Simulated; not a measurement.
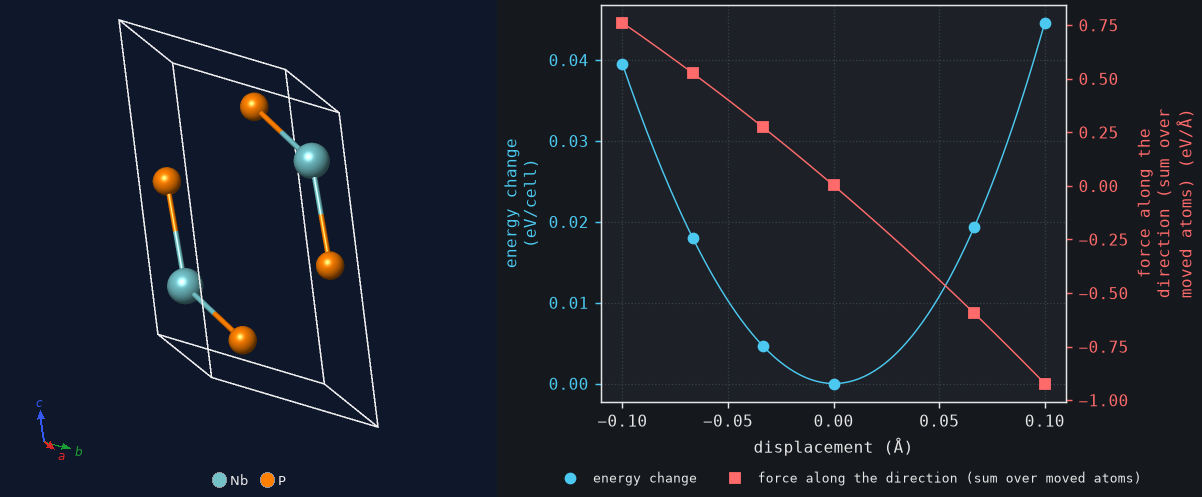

The plot gives the computed energy change and force along the direction (sum over moved atoms) against displacement for NbP₂, space group C2/m (No. 12). The cell is drawn beside the plot.

The given structure:
```xyz
6
Lattice="4.4454 -1.6417 0.0063 4.4454 1.6417 0.0063 -3.6741 0.0000 6.6151" Properties=species:S:1:pos:R:3 pbc="T T T"
Nb    4.5340    0.0000    5.3002
Nb    0.6827    0.0000    1.3274
P     2.0008    0.0000    5.9597
P     3.2159    0.0000    0.6679
P    -0.7419    0.0000    3.4811
P     5.9587    0.0000    3.1466
```

Calculation: one atom of a crystal moved along a line, all else fixed, by plane-wave density functional theory with PAW datasets, free energies less that of the undisturbed cell; scalar-relativistic. Level: PBE, no spin polarisation.

```csv
setting,value
wave cutoff,420 eV
k mesh,16×16×8
occupations,Gaussian
smearing width,0.15 eV
k shift,"(0, 0, 0) (mesh steps)"
start,relaxed
moved atom,3
direction,"(0, 0, 1) (Cartesian unit vector)"
```

### Is the starting structure at a minimum along this coordinate?

Yes: the energy rises on both sides of the starting structure, which is therefore a minimum along this path.

### What does the force along the direction (sum over moved atoms) do across the range?

It falls from 0.76 eV/Å at displacement −0.1000 Å to −0.92 eV/Å at 0.1000 Å, and changes sign near 0.000 Å.

Cost: 6 of the runs behind this (PBE single point; inputs of 6 atoms) took 46 to 74 s of wall time each (median 54 s), on one thread of Intel Xeon 6975P-C (Granite Rapids). Launch command: `dft run input.yaml --threads 1 --pin off --max-ram 2560MiB --backend cpu --events-out ev --progress --plain --runs-dir out`. The hosts were shared, so the times are rough. The program was a development build.
